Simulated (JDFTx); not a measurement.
**Geometry relaxation, with input and output: Ge (part 1 of 2)**

The run: geometry relaxation of Ge (I4₁/amd, 2 atoms in the cell). Method and program: Kohn-Sham DFT of a periodic cell, SCAN, SG15-PBE-1.2, no spin polarisation (JDFTx 1.7.0 (patched build)).

The structure derives from a Materials Project entry.

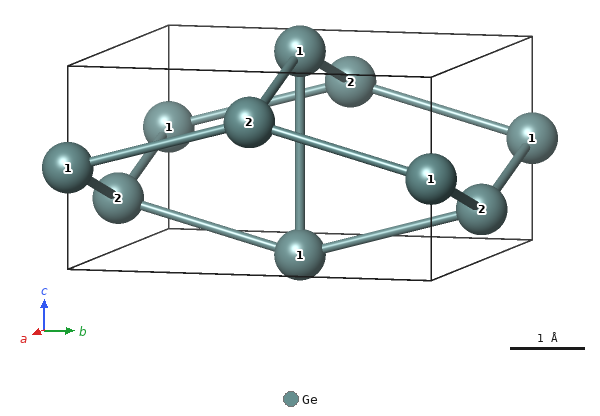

*The input geometry (ball-and-stick view of the cell 2 times as large as that of the calculation, set on its symmetry axes, seen slightly off an axis; atoms are numbered from 1 in the order of the input). An atom can appear more than once, as a periodic image.*

The input
```
lattice \
   -2.5744897190     2.5744897190     2.5744897190 \
    2.5744897190    -2.5744897190     2.5744897190 \
    1.3974126432     1.3974126432    -1.3974126432
latt-scale 1.889726124626 1.889726124626 1.889726124626
coords-type Lattice
ion Ge     0.5000000000     0.5000000000     0.0000000000 1
ion Ge     0.2500000000     0.7500000000     0.5000000000 1

ion-species pseudo/Ge.upf
elec-cutoff 40 320
elec-ex-corr mgga-x-scan mgga-c-scan
kpoint-folding 3 3 3
elec-smearing Fermi 0.0018374661
elec-n-bands 21
electronic-SCF nIterations 100 energyDiffThreshold 1e-09
electronic-minimize nIterations 30 energyDiffThreshold 1e-7
forces-output-coords Cartesian
lattice-minimize nIterations 40 energyDiffThreshold 1e-6

dump-name run.$VAR
dump End Ecomponents EigStats BandEigs Kpoints Forces Stress
```

Run on 1 thread of Intel Xeon (Granite Rapids), 32 GiB of memory available, shared host.

Run as:
```bash
jdftx -c 1 -i Ge.in -o Ge.out
```

Output
```
*************** JDFTx 1.7.0 (patched build) ***************

Input parsed successfully to the following command list (including defaults):
[... the input with its defaults ...]

---------- Setting up symmetries ----------

Non-trivial transmission matrix:
[   1   0   0  ]
[   1   1   0  ]
[   0   0   1  ]
with reduced lattice vectors:
[      0.000000      4.865080      4.865080  ]
[      0.000000     -4.865080      4.865080  ]
[      5.281454      2.640727     -2.640727  ]

Found 16 point-group symmetries of the bravais lattice
Found 16 space-group symmetries with basis
Applied RMS atom displacement 0 bohrs to make symmetries exact.

---------- Initializing the Grid ----------
R =
[     -4.86508      4.86508      4.86508  ]
[      4.86508     -4.86508      4.86508  ]
[      2.64073      2.64073     -2.64073  ]
unit cell volume = 250.014
G =
[ -6.86892e-18   0.645743    1.18967  ]
[   0.645743 -6.86892e-18    1.18967  ]
[   0.645743   0.645743 2.15282e-17  ]
Minimum fftbox size, Smin = [  60  60  60  ]
Chosen fftbox size, S = [  60  60  60  ]

---------- Initializing tighter grid for wavefunction operations ----------
R =
[     -4.86508      4.86508      4.86508  ]
[      4.86508     -4.86508      4.86508  ]
[      2.64073      2.64073     -2.64073  ]
unit cell volume = 250.014
G =
[ -6.86892e-18   0.645743    1.18967  ]
[   0.645743 -6.86892e-18    1.18967  ]
[   0.645743   0.645743 2.15282e-17  ]
Minimum fftbox size, Smin = [  44  44  44  ]
Chosen fftbox size, S = [  48  48  48  ]

---------- Exchange Correlation functional ----------
Initialized LibXC exchange functional 'SCAN exchange of Sun, Ruzsinszky, and Perdew'
Initialized LibXC correlation functional 'SCAN correlation of Sun, Ruzsinszky, and Perdew'

---------- Setting up pseudopotentials ----------
Width of ionic core gaussian charges (only for fluid interactions / plotting) set to 0

Reading pseudopotential file 'pseudo/Ge.upf':
  'Ge' pseudopotential, 'PBE' functional
  Generated using ONCVPSP code by D. R. Hamann
  14 valence electrons, 0 orbitals, 6 projectors, 602 radial grid points, with lMax = 2
  Core radius for overlap checks: 2.38 bohrs.

Initialized 1 species with 2 total atoms.

Folded 1 k-points by 3x3x3 to 27 k-points.

---------- Setting up k-points, bands, fillings ----------
Reduced to 6 k-points under symmetry.
Computing the number of bands and number of electrons
Calculating initial fillings.
nElectrons:  28.000000   nBands: 21   nStates: 6

----- Setting up reduced wavefunction bases (one per k-point) -----
average nbasis = 3026.481 , ideal nbasis = 3020.978

---------- Setting up ewald sum ----------
Optimum gaussian width for ewald sums = 2.219675 bohr.
Real space sum over 1859 unit cells with max indices [  6  6  5  ]
Reciprocal space sum over 3375 terms with max indices [  7  7  7  ]

---------- Allocating electronic variables ----------
Initializing wave functions:  (No orbitals for LCAO)  bandwidth-limited random numbers

--------- Lattice Minimization ---------

Setting the auxilliary hamiltonian equal to the subspace hamiltonian.

-------- Electronic minimization -----------
Will mix electronic and kinetic density at each iteration.
	FillingsUpdate:  mu: +1.365239407  nElectrons: 28.000000
	FillingsUpdate:  mu: -0.485912039  nElectrons: 28.000000
SCF: Cycle:  0   F: -126.276721866461884   dF: -3.722e+01   |Residual|: 8.724e+00   |deigs|: 1.794e+00
	FillingsUpdate:  mu: -0.051234718  nElectrons: 28.000000
SCF: Cycle:  1   F: -136.752935134610141   dF: -1.048e+01   |Residual|: 1.347e+01   |deigs|: 3.992e-01
	FillingsUpdate:  mu: -1.255581264  nElectrons: 28.000000
SCF: Cycle:  2   F: -4.330125724520343   dF: +1.324e+02   |Residual|: 7.229e+01   |deigs|: 8.821e+00
	FillingsUpdate:  mu: -0.800000000  nElectrons: 28.000000
SCF: Cycle:  3   F: -38.475726286913527   dF: -3.415e+01   |Residual|: 6.981e+01   |deigs|: 6.618e+00
	FillingsUpdate:  mu: -0.251007673  nElectrons: 28.000000
SCF: Cycle:  4   F: -134.195644142285431   dF: -9.572e+01   |Residual|: 2.218e+01   |deigs|: 2.635e+00
	FillingsUpdate:  mu: +0.381240226  nElectrons: 28.000000
SCF: Cycle:  5   F: +35.146629710113999   dF: +1.693e+02   |Residual|: 3.135e+01   |deigs|: 3.194e+01
	FillingsUpdate:  mu: +0.241251089  nElectrons: 28.000000
SCF: Cycle:  6   F: +147.216800025587190   dF: +1.121e+02   |Residual|: 6.584e+01   |deigs|: 3.378e+01
	FillingsUpdate:  mu: -11.758652227  nElectrons: 28.000000
SCF: Cycle:  7   F: +255.657438545126809   dF: +1.084e+02   |Residual|: 7.058e+01   |deigs|: 3.045e+01
	FillingsUpdate:  mu: -39.013492846  nElectrons: 28.000000
SCF: Cycle:  8   F: +434.501482339185202   dF: +1.788e+02   |Residual|: 1.118e+02   |deigs|: 7.163e+01
	FillingsUpdate:  mu: -21.244155042  nElectrons: 28.000000
SCF: Cycle:  9   F: +431.613770155740781   dF: -2.888e+00   |Residual|: 1.312e+02   |deigs|: 8.871e+01
	FillingsUpdate:  mu: -7.813591126  nElectrons: 28.000000
SCF: Cycle: 10   F: +261.790922537912138   dF: -1.698e+02   |Residual|: 6.360e+01   |deigs|: 1.059e+01
	FillingsUpdate:  mu: +1.829302021  nElectrons: 28.000000
SCF: Cycle: 11   F: -87.200443734023565   dF: -3.490e+02   |Residual|: 7.841e+00   |deigs|: 3.147e+01
	FillingsUpdate:  mu: +0.225384451  nElectrons: 28.000000
SCF: Cycle: 12   F: -128.996887094325757   dF: -4.180e+01   |Residual|: 3.124e+00   |deigs|: 1.538e+00
	FillingsUpdate:  mu: +0.234281161  nElectrons: 28.000000
SCF: Cycle: 13   F: -138.456185120111513   dF: -9.459e+00   |Residual|: 9.511e+00   |deigs|: 4.470e-01
	FillingsUpdate:  mu: +0.224180839  nElectrons: 28.000000
SCF: Cycle: 14   F: -138.348440450605381   dF: +1.077e-01   |Residual|: 1.282e+01   |deigs|: 1.014e-01
	FillingsUpdate:  mu: +0.257109470  nElectrons: 28.000000
SCF: Cycle: 15   F: -138.344634177587977   dF: +3.806e-03   |Residual|: 1.296e+01   |deigs|: 6.331e-02
	FillingsUpdate:  mu: +0.206351403  nElectrons: 28.000000
SCF: Cycle: 16   F: -137.737594628129415   dF: +6.070e-01   |Residual|: 1.429e+01   |deigs|: 1.018e-01
	FillingsUpdate:  mu: +0.412102841  nElectrons: 28.000000
SCF: Cycle: 17   F: -139.821950271534803   dF: -2.084e+00   |Residual|: 8.596e+00   |deigs|: 4.628e-01
	FillingsUpdate:  mu: +0.485815169  nElectrons: 28.000000
SCF: Cycle: 18   F: -140.457641929276150   dF: -6.357e-01   |Residual|: 5.304e+00   |deigs|: 2.006e-01
	FillingsUpdate:  mu: +0.490537960  nElectrons: 28.000000
SCF: Cycle: 19   F: -140.585830671224500   dF: -1.282e-01   |Residual|: 3.808e+00   |deigs|: 4.196e-02
	FillingsUpdate:  mu: +0.494391565  nElectrons: 28.000000
SCF: Cycle: 20   F: -140.647059864533503   dF: -6.123e-02   |Residual|: 2.695e+00   |deigs|: 2.695e-02
	FillingsUpdate:  mu: +0.508585324  nElectrons: 28.000000
SCF: Cycle: 21   F: -140.698610046485555   dF: -5.155e-02   |Residual|: 1.596e+00   |deigs|: 4.437e-02
	FillingsUpdate:  mu: +0.516651922  nElectrons: 28.000000
SCF: Cycle: 22   F: -140.719415571496313   dF: -2.081e-02   |Residual|: 8.597e-01   |deigs|: 2.980e-02
	FillingsUpdate:  mu: +0.520268755  nElectrons: 28.000000
SCF: Cycle: 23   F: -140.725625080632142   dF: -6.210e-03   |Residual|: 4.376e-01   |deigs|: 1.646e-02
	FillingsUpdate:  mu: +0.518709385  nElectrons: 28.000000
SCF: Cycle: 24   F: -140.726902972962392   dF: -1.278e-03   |Residual|: 1.379e-01   |deigs|: 3.305e-03
	FillingsUpdate:  mu: +0.519175322  nElectrons: 28.000000
SCF: Cycle: 25   F: -140.727090809184745   dF: -1.878e-04   |Residual|: 2.492e-02   |deigs|: 3.032e-03
	FillingsUpdate:  mu: +0.519056489  nElectrons: 28.000000
SCF: Cycle: 26   F: -140.727171086060537   dF: -8.028e-05   |Residual|: 5.730e-03   |deigs|: 3.797e-04
	FillingsUpdate:  mu: +0.519136392  nElectrons: 28.000000
SCF: Cycle: 27   F: -140.727176129377881   dF: -5.043e-06   |Residual|: 2.769e-03   |deigs|: 2.287e-04
	FillingsUpdate:  mu: +0.519205354  nElectrons: 28.000000
SCF: Cycle: 28   F: -140.727177531996148   dF: -1.403e-06   |Residual|: 1.702e-03   |deigs|: 1.064e-04
	FillingsUpdate:  mu: +0.519209830  nElectrons: 28.000000
SCF: Cycle: 29   F: -140.727177773289895   dF: -2.413e-07   |Residual|: 4.404e-04   |deigs|: 3.253e-05
	FillingsUpdate:  mu: +0.519210889  nElectrons: 28.000000
SCF: Cycle: 30   F: -140.727177869904096   dF: -9.661e-08   |Residual|: 1.720e-04   |deigs|: 2.309e-05
	FillingsUpdate:  mu: +0.519211410  nElectrons: 28.000000
SCF: Cycle: 31   F: -140.727177905913209   dF: -3.601e-08   |Residual|: 7.503e-05   |deigs|: 2.191e-05
	FillingsUpdate:  mu: +0.519212642  nElectrons: 28.000000
SCF: Cycle: 32   F: -140.727177914247505   dF: -8.334e-09   |Residual|: 3.261e-05   |deigs|: 2.012e-05
	FillingsUpdate:  mu: +0.519212663  nElectrons: 28.000000
SCF: Cycle: 33   F: -140.727177919277182   dF: -5.030e-09   |Residual|: 1.146e-05   |deigs|: 6.006e-05
	FillingsUpdate:  mu: +0.519212523  nElectrons: 28.000000
SCF: Cycle: 34   F: -140.727177920304996   dF: -1.028e-09   |Residual|: 1.081e-05   |deigs|: 3.404e-05
	FillingsUpdate:  mu: +0.519212400  nElectrons: 28.000000
SCF: Cycle: 35   F: -140.727177920994450   dF: -6.895e-10   |Residual|: 6.988e-06   |deigs|: 6.267e-05
	FillingsUpdate:  mu: +0.519212311  nElectrons: 28.000000
SCF: Cycle: 36   F: -140.727177921169414   dF: -1.750e-10   |Residual|: 4.864e-06   |deigs|: 3.396e-05
SCF: Converged (|Delta E|<1.000000e-09 for 2 iters).

Setting wave functions to eigenvectors of Hamiltonian
# Lattice vectors:
R =
[     -4.86508      4.86508      4.86508  ]
[      4.86508     -4.86508      4.86508  ]
[      2.64073      2.64073     -2.64073  ]
unit cell volume = 250.014

# Strain tensor in Cartesian coordinates:
[            0            0            0  ]
[            0            0            0  ]
[            0            0            0  ]

# Stress tensor in Cartesian coordinates [Eh/a0^3]:
[  0.000371472            0            0  ]
[            0  0.000371472            0  ]
[            0            0 -0.000199889  ]

# Ionic positions in lattice coordinates:
ion Ge   0.500000000000000   0.500000000000000   0.000000000000000 1
ion Ge   0.250000000000000   0.750000000000000   0.500000000000000 1

# Forces in Cartesian coordinates:
force Ge  -0.000000000000000  -0.000000000000000  -0.000000000000000 1
force Ge  -0.000000000000000   0.000000000000000   0.000000000000000 1

# Energy components:
   Eewald =     -112.0414345512377139
       EH =       29.4944678188222440
     Eloc =      -62.8694825750494104
      Enl =      -69.1842531224341286
      Exc =      -16.5900763620821898
       KE =       90.4643569848694824
-------------------------------------
     Etot =     -140.7264218071117057
       TS =        0.0007561140577074
-------------------------------------
        F =     -140.7271779211694138

LatticeMinimize: Iter:   0  F: -140.727177921169414  |grad|_K:  2.231e-02

-------- Electronic minimization -----------
Will mix electronic and kinetic density at each iteration.
	FillingsUpdate:  mu: +0.519212311  nElectrons: 28.000000
	FillingsUpdate:  mu: +0.522506021  nElectrons: 28.000000
SCF: Cycle:  0   F: -140.727563430592795   dF: -1.877e-03   |Residual|: 9.591e-02   |deigs|: 1.306e-04
	FillingsUpdate:  mu: +0.522004566  nElectrons: 28.000000
SCF: Cycle:  1   F: -140.727632986170363   dF: -6.956e-05   |Residual|: 5.575e-02   |deigs|: 1.683e-03
	FillingsUpdate:  mu: +0.521626352  nElectrons: 28.000000
SCF: Cycle:  2   F: -140.727647078140109   dF: -1.409e-05   |Residual|: 1.531e-02   |deigs|: 2.179e-03
	FillingsUpdate:  mu: +0.521828116  nElectrons: 28.000000
SCF: Cycle:  3   F: -140.727663152150456   dF: -1.607e-05   |Residual|: 3.513e-03   |deigs|: 5.688e-04
	FillingsUpdate:  mu: +0.521946850  nElectrons: 28.000000
SCF: Cycle:  4   F: -140.727667399084851   dF: -4.247e-06   |Residual|: 1.819e-03   |deigs|: 1.940e-04
	FillingsUpdate:  mu: +0.521937195  nElectrons: 28.000000
SCF: Cycle:  5   F: -140.727667600912639   dF: -2.018e-07   |Residual|: 1.756e-03   |deigs|: 1.618e-05
	FillingsUpdate:  mu: +0.521928227  nElectrons: 28.000000
SCF: Cycle:  6   F: -140.727667831149631   dF: -2.302e-07   |Residual|: 5.120e-04   |deigs|: 5.905e-05
	FillingsUpdate:  mu: +0.521925531  nElectrons: 28.000000
SCF: Cycle:  7   F: -140.727667855367002   dF: -2.422e-08   |Residual|: 3.334e-04   |deigs|: 1.184e-05
	FillingsUpdate:  mu: +0.521921912  nElectrons: 28.000000
SCF: Cycle:  8   F: -140.727667864915958   dF: -9.549e-09   |Residual|: 1.116e-04   |deigs|: 9.278e-06
	FillingsUpdate:  mu: +0.521922091  nElectrons: 28.000000
SCF: Cycle:  9   F: -140.727667867667662   dF: -2.752e-09   |Residual|: 1.396e-05   |deigs|: 7.406e-06
	FillingsUpdate:  mu: +0.521921807  nElectrons: 28.000000
SCF: Cycle: 10   F: -140.727667868280321   dF: -6.127e-10   |Residual|: 4.844e-05   |deigs|: 5.846e-06
	FillingsUpdate:  mu: +0.521921767  nElectrons: 28.000000
SCF: Cycle: 11   F: -140.727667868526680   dF: -2.464e-10   |Residual|: 8.617e-06   |deigs|: 5.410e-06
SCF: Converged (|Delta E|<1.000000e-09 for 2 iters).

Setting wave functions to eigenvectors of Hamiltonian
LatticeMinimize: 	Wolfe criterion not satisfied: alpha: 1  (E-E0)/|gdotd0|: -0.984605  gdotd/gdotd0: 0.966747 (taking cubic step)

-------- Electronic minimization -----------
Will mix electronic and kinetic density at each iteration.
	FillingsUpdate:  mu: +0.521921767  nElectrons: 28.000000
	FillingsUpdate:  mu: +0.528512926  nElectrons: 28.000000
SCF: Cycle:  0   F: -140.728173392098597   dF: -7.524e-03   |Residual|: 1.923e-01   |deigs|: 2.924e-04
	FillingsUpdate:  mu: +0.527465068  nElectrons: 28.000000
SCF: Cycle:  1   F: -140.728455965154183   dF: -2.826e-04   |Residual|: 1.120e-01   |deigs|: 3.321e-03
	FillingsUpdate:  mu: +0.526643623  nElectrons: 28.000000
[... 9 further cycles ...]
SCF: Cycle: 11   F: -140.728596248667202   dF: -7.110e-10   |Residual|: 4.702e-05   |deigs|: 1.933e-06
	FillingsUpdate:  mu: +0.527244861  nElectrons: 28.000000
SCF: Cycle: 12   F: -140.728596248916290   dF: -2.491e-10   |Residual|: 3.227e-06   |deigs|: 3.330e-06
SCF: Converged (|Delta E|<1.000000e-09 for 2 iters).

Setting wave functions to eigenvectors of Hamiltonian
# Lattice vectors:
R =
[     -4.83098      4.83098      4.83098  ]
[      4.83098     -4.83098      4.83098  ]
[      2.65071      2.65071     -2.65071  ]
unit cell volume = 247.453

# Strain tensor in Cartesian coordinates:
[  -0.00700955            0            0  ]
[            0  -0.00700955            0  ]
[            0            0   0.00378091  ]

# Stress tensor in Cartesian coordinates [Eh/a0^3]:
[  0.000329569            0            0  ]
[            0  0.000329569            0  ]
[            0            0 -0.000204207  ]

# Ionic positions in lattice coordinates:
ion Ge   0.500000000000000   0.500000000000000   0.000000000000000 1
ion Ge   0.250000000000000   0.750000000000000   0.500000000000000 1

# Forces in Cartesian coordinates:
force Ge   0.000000000000000  -0.000000000000000   0.000000000000000 1
force Ge   0.000000000000000   0.000000000000000   0.000000000000000 1

# Energy components:
   Eewald =     -112.4255357445895527
       EH =       29.2998467295559770
     Eloc =      -62.2978477675527671
      Enl =      -69.1760739944448346
      Exc =      -16.5981206621600670
       KE =       90.4699230991860190
-------------------------------------
     Etot =     -140.7278083400051969
       TS =        0.0007879089111037
-------------------------------------
        F =     -140.7285962489162898

LatticeMinimize: Iter:   1  F: -140.728596248916290  |grad|_K:  1.999e-02  alpha:  3.000e+00  linmin: -9.988e-01

-------- Electronic minimization -----------
Will mix electronic and kinetic density at each iteration.
	FillingsUpdate:  mu: +0.527244861  nElectrons: 28.000000
	FillingsUpdate:  mu: +0.597229429  nElectrons: 28.000000
SCF: Cycle:  0   F: -140.690116696566264   dF: -9.365e-01   |Residual|: 2.093e+00   |deigs|: 3.529e-02
	FillingsUpdate:  mu: +0.586656553  nElectrons: 28.000000
SCF: Cycle:  1   F: -140.721730676860659   dF: -3.161e-02   |Residual|: 1.205e+00   |deigs|: 3.137e-02
	FillingsUpdate:  mu: +0.573488967  nElectrons: 28.000000
[... 12 further cycles ...]
SCF: Cycle: 14   F: -140.733331484972297   dF: -4.360e-10   |Residual|: 2.646e-06   |deigs|: 2.067e-06
	FillingsUpdate:  mu: +0.574100146  nElectrons: 28.000000
SCF: Cycle: 15   F: -140.733331485070437   dF: -9.814e-11   |Residual|: 2.297e-06   |deigs|: 1.101e-07
SCF: Converged (|Delta E|<1.000000e-09 for 2 iters).

Setting wave functions to eigenvectors of Hamiltonian
# Lattice vectors:
R =
[     -4.59593      4.59593      4.59593  ]
[      4.59593     -4.59593      4.59593  ]
[      2.73319      2.73319     -2.73319  ]
unit cell volume = 230.928

# Strain tensor in Cartesian coordinates:
[    -0.055323            0            0  ]
[            0    -0.055323            0  ]
[            0            0    0.0350151  ]

# Stress tensor in Cartesian coordinates [Eh/a0^3]:
[ -0.000126688            0            0  ]
[            0 -0.000126688            0  ]
[            0            0 -0.000165756  ]

# Ionic positions in lattice coordinates:
ion Ge   0.500000000000000   0.500000000000000  -0.000000000000000 1
ion Ge   0.250000000000000   0.750000000000000   0.500000000000000 1

# Forces in Cartesian coordinates:
force Ge   0.000000000000000  -0.000000000000000  -0.000000000000000 1
force Ge  -0.000000000000000   0.000000000000000   0.000000000000000 1

# Energy components:
   Eewald =     -114.8785895059004076
       EH =       28.1405888638602413
     Eloc =      -58.7380368374660762
      Enl =      -69.1059133722335730
      Exc =      -16.6585643969137891
       KE =       90.5077971378368602
-------------------------------------
     Etot =     -140.7327181108167338
       TS =        0.0006133742537003
-------------------------------------
        F =     -140.7333314850704369

LatticeMinimize: Iter:   2  F: -140.733331485070437  |grad|_K:  8.947e-03  alpha:  1.000e+00  linmin:  3.890e-01
```
